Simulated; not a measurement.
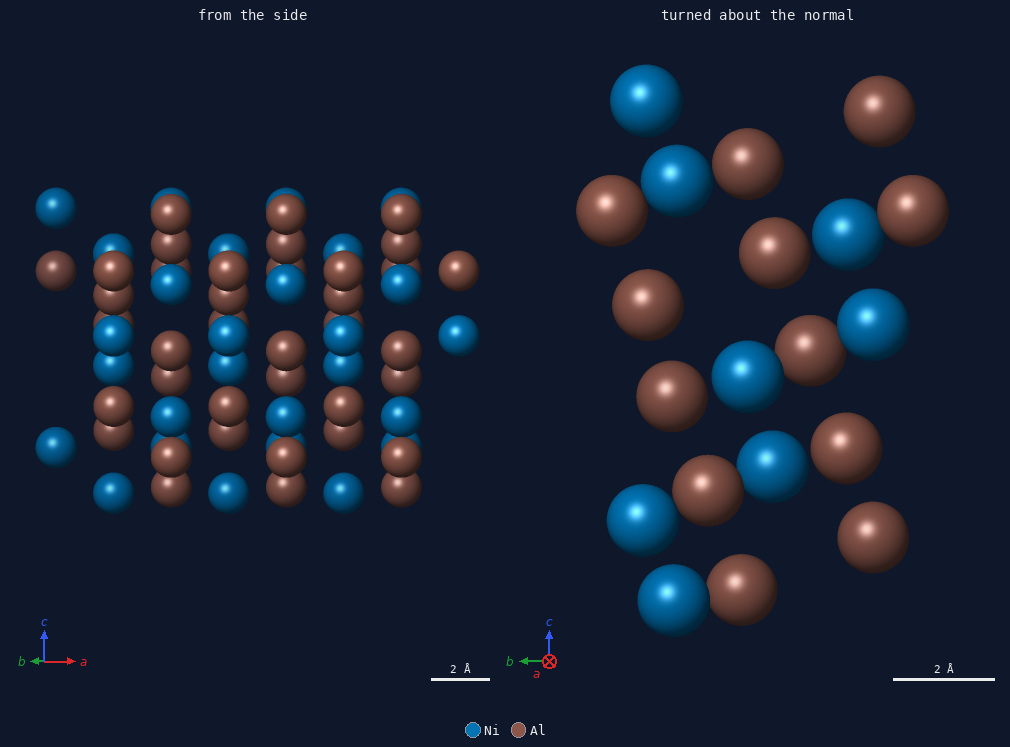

A spheres-only picture of a periodic slab, seen from the side and turned about the normal. The surface normal points up in side views; the vacuum is left out. 3×1 cells are drawn in the plane, with atoms at the edges repeated.

The cell holds 11 Al, 8 Ni. The slab was cut from bulk Al3Ni2 (P-3m1).

### Give the termination of both faces.

The top face ends in Al and Ni, the bottom face in Al and Ni. The two faces are alike.

### What height do the atoms span?

About 10 Å from the lowest to the highest atom.

### Which lattice plane is parallel to the surface?

(0 1 1).

Its origin is a structure based on an entry of the Materials Project, from which, or from its relaxed cell, a slab was cut. The atoms were relaxed in a fixed cell with DFT PBEsol, scalar-relativistic, plane waves, PAW.

Time and hardware: the PBEsol relaxation behind this (19 atoms in its input) needed 24 min (wall time) on 2 threads of AMD EPYC (Zen 3), with a peak memory of 1.8 GiB. The host was shared, so the time is rough. The program was a development build.
